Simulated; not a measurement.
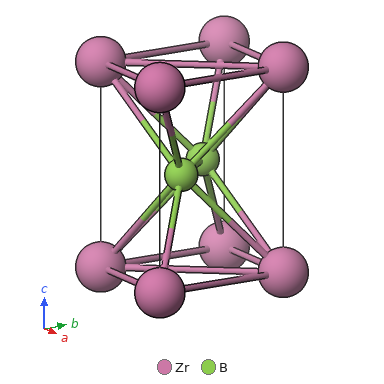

System: ZrB₂, space group P6/mmm (No. 191). The picture shows the conventional cell.

Starting cell:
```yaml
crystal:
  lattice:
    - [3.17000, 0.00000, 0.00000]
    - [-1.58500, 2.74530, 0.00000]
    - [0.00000, 0.00000, 3.53300]
  atoms:
    - { symbol: Zr, position: [0.00000, 0.00000, 0.00000] }
    - { symbol: B, position: [0.66667, 0.33333, 0.50000] }
    - { symbol: B, position: [0.33333, 0.66667, 0.50000] }
```

How it was computed, with an electronic-structure code: all-electron LAPW DFT, no spin polarisation; energies at scaled volumes of the given cell, shape and fractions fixed, counted from the fit's minimum, third-order Birch-Murnaghan fit. Level: LDA.

| setting | value |
| --- | --- |
| k mesh | 10×10×8 |
| occupations | Fermi–Dirac |
| smearing width | 0.05 eV |
| potentials | all electron LAPW, scalar relativistic |
| program settings | basis error eV/atom 0.002 |

Predict the energy and pressure against volume. The volume takes the values 9.63, 9.84, 10.04, 10.25, 10.45, 10.66, 10.86 Å³/atom.

A third-order Birch–Murnaghan fit gives V0 = 9.89 Å³/atom, B0 = 261 GPa and B′ = 3.9. The energy is 5.47 meV/atom at volume 9.63 Å³/atom and 67.56 meV/atom at 10.86 Å³/atom; the lowest computed point is at volume 9.84 Å³/atom (0.19 meV/atom), in a single well. The pressure falls from 7.10 GPa at volume 9.63 Å³/atom to −20.50 GPa at 10.86 Å³/atom, and changes sign near 9.89 Å³/atom.

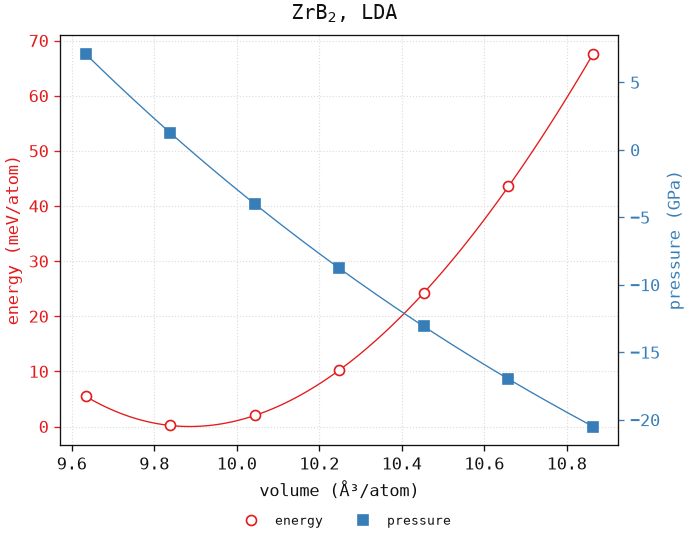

Note: the atomic fractions, and in a volume scan the shape, are frozen while scaling, which makes layered, chain and framework solids too stiff.

A run of the LDA equation of state behind this (3 atoms in its input) took 36 s of wall time on 2 threads of Arm Neoverse V2. The host was shared with other jobs. The program was a development build.
